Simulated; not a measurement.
The coordinates of a crystal:

```
Ho P
1.0
     5.67250    0.00000    0.00000
     0.00000    5.67250    0.00000
     0.00000    0.00000    5.67250
Ho P
4 4
Direct
  0.00000 0.00000 0.00000
  0.00000 0.50000 0.50000
  0.50000 0.00000 0.50000
  0.50000 0.50000 0.00000
  0.50000 0.00000 0.00000
  0.50000 0.50000 0.50000
  0.00000 0.00000 0.50000
  0.00000 0.50000 0.00000
```

**What would you see if this were drawn?**

Its composition is HoP. Space group: Fm-3m (No. 225). Lattice: face-centred cubic. The structure is of the kind named rock salt (NaCl type). One cell contains 4 Ho, 4 P, 8 atoms in all. About every Ho there are six P in an octahedral arrangement at 2.84 Å. Around each P lie six Ho in an octahedral arrangement at 2.84 Å. The bonds build a three-dimensional framework.

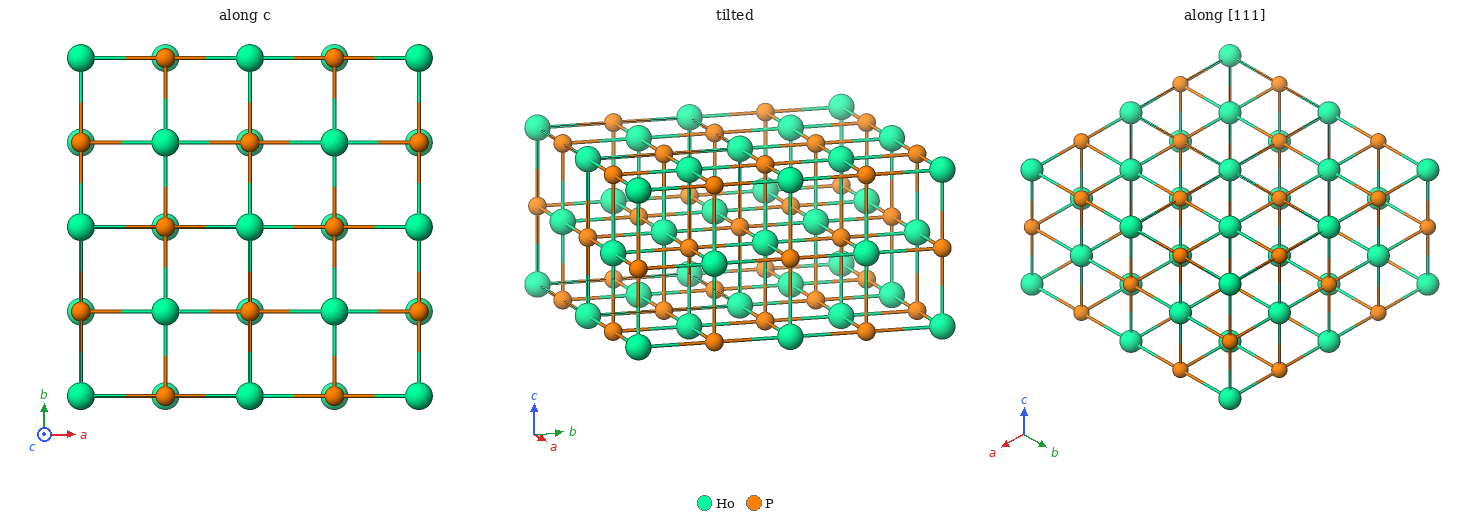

The crystal in a ball-and-stick representation, seen along the c axis, slightly off an axis and along [111]. Shown are 2×2×1 repeats of the conventional unit cell, one of them outlined in solid lines. Colours: holmium green, phosphorus orange.

The structure was taken from a structure as deposited in the Crystallography Open Database. The cell was then strained or its atoms displaced on purpose. An electronic-structure calculation with the program was run on it.

Time and hardware: the run behind this (2 atoms in its input) took 76 s (wall time) on one thread (processor not recorded). The program was a development build.
